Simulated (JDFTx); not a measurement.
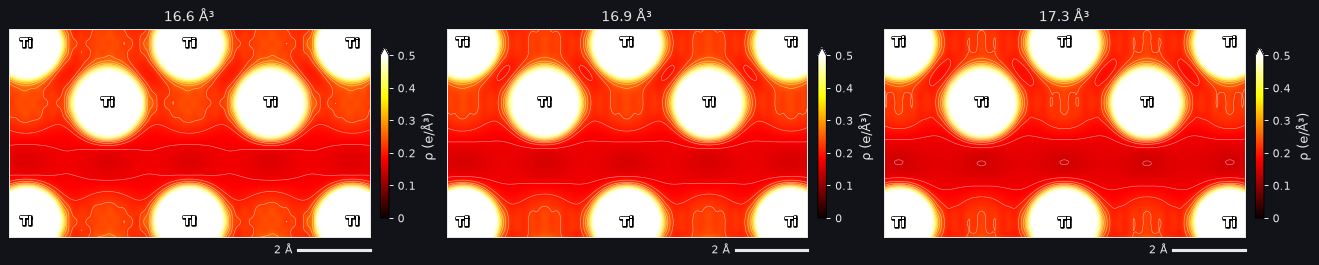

Ti. The valence charge density (pseudo) of cells scaled evenly to different volumes (given per atom above each panel), on the (110) plane of each (indices in the axes of the cell below), at one length scale and on one colour scale.

The calculation used Kohn-Sham DFT of a periodic cell, PBEsol, PseudoDojo-SR-PBEsol-0.4.1-standard (JDFTx).

The largest cell:

```xyz
2
Lattice="2.9695 0.0000 0.0000 -1.4848 2.5717 0.0000 0.0000 0.0000 4.7110" Properties=species:S:1:pos:R:3 pbc="T T T"
Ti    1.4848    0.8572    3.5332
Ti    0.0000    1.7145    1.1777
```

| volume (Å³/atom) | Ti–Ti contact in the plane (Å) | ρ at its midpoint (e/Å³) | pressure (GPa) | 
| --- | --- | --- | --- |
| 16.58 | 2.835 | 0.201 | 1.2 | 
| 16.93 | 2.855 | 0.196 | −1.3 | 
| 17.28 | 2.875 | 0.191 | −3.6 | 
| 17.64 | 2.894 | ? | ? | 
| 17.99 | 2.913 | 0.183 | −7.5 | 

What values belong in the row with question marks?

Over the known rows ln ρ falls by 1.20 per Å of Ti–Ti distance (a least-squares line), which gives 0.187 e/Å³ at 2.894 Å; the calculation gives 0.187 e/Å³. For the pressure, a straight line in volume between the neighbouring rows gives −5.6 GPa; the calculation gives −5.7.

Cost: 5 timed runs behind this (PBEsol equation of state; inputs of 2 atoms) took 2 to 3.3 min of wall time each (median 3.2 min), on one thread of Intel Xeon Platinum 8488C (Sapphire Rapids). Launch command: `jdftx -c 1 -i Ti.in -o Ti.out`. The hosts were shared with other jobs.
